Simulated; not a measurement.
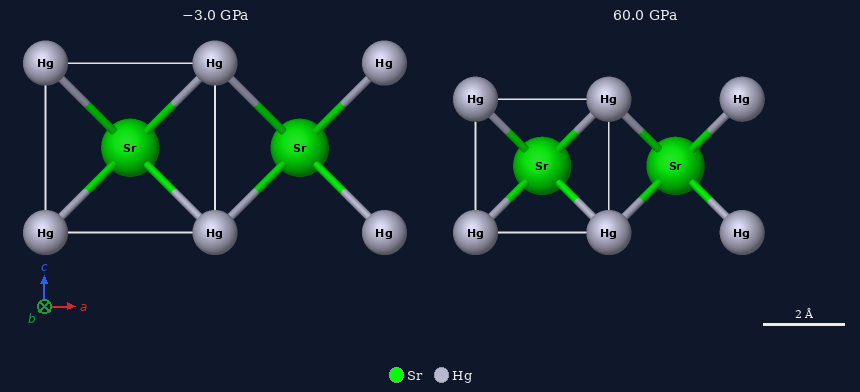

Solid SrHg (set up in Pm-3m), relaxed (cell and atoms) at several target pressures. The picture shows the first and the last member. The picture is a ball-and-stick view of the cell of the calculation, repeated 2 × 1 × 1 with one cell outlined, seen along the b axis.

Computed with an electronic-structure code: DFT PBE, scalar-relativistic, plane waves, PAW. (plane-wave cutoff 420 eV; k-point mesh 10 × 10 × 10 at −3.0 to 3.0, 12 × 12 × 12 at 8.0 to 60.0 GPa; occupations gaussian; smearing width 0.1 eV; no spin polarisation; cell and atoms relaxed; force threshold 0.008 eV/Å)

```csv
pressure (GPa),volume (Å³/atom),a (Å)
−3.0,37.702,4.225
0.0,32.389,4.016
3.0,?,?
8.0,26.816,3.771
15.0,24.442,3.656
30.0,21.466,3.502
60.0,18.361,3.324
```

Estimate the missing row from the others, and compare with the calculation.

Answer. Murnaghan's form V = V₀(1 + B′P/B₀)^(−1/B′), with V₀ = 32.389 Å³ from the row at zero pressure, fits the other rows with B₀ = 26.9 GPa and B′ = 4.18 (largest miss 0.168 Å³). At 3.0 GPa it gives 32.389 × (1 + 4.18 × 3.0/26.9)^(−1/4.18) = 29.556 Å³ per atom. The calculation gives 29.661 Å³/atom (a = 3.900 Å). The estimate is 0.105 Å³/atom too low. From the first member to the last: Sr–Sr 4.225 → 3.324 Å, Hg–Sr 3.659 → 2.879 Å.

The whole series:

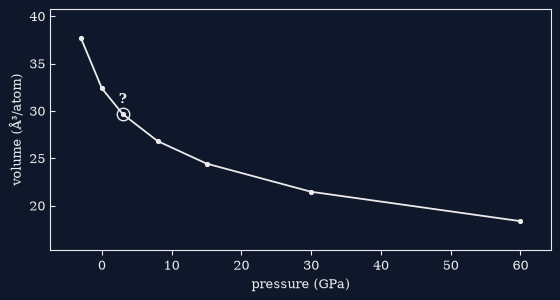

Timing: 7 of the runs behind this (inputs of 2 atoms) took 18 to 24 s of wall time each (median 22 s), on one thread (processor not recorded). Among them: PBE cell relaxation, 19 s. The program was a development build.
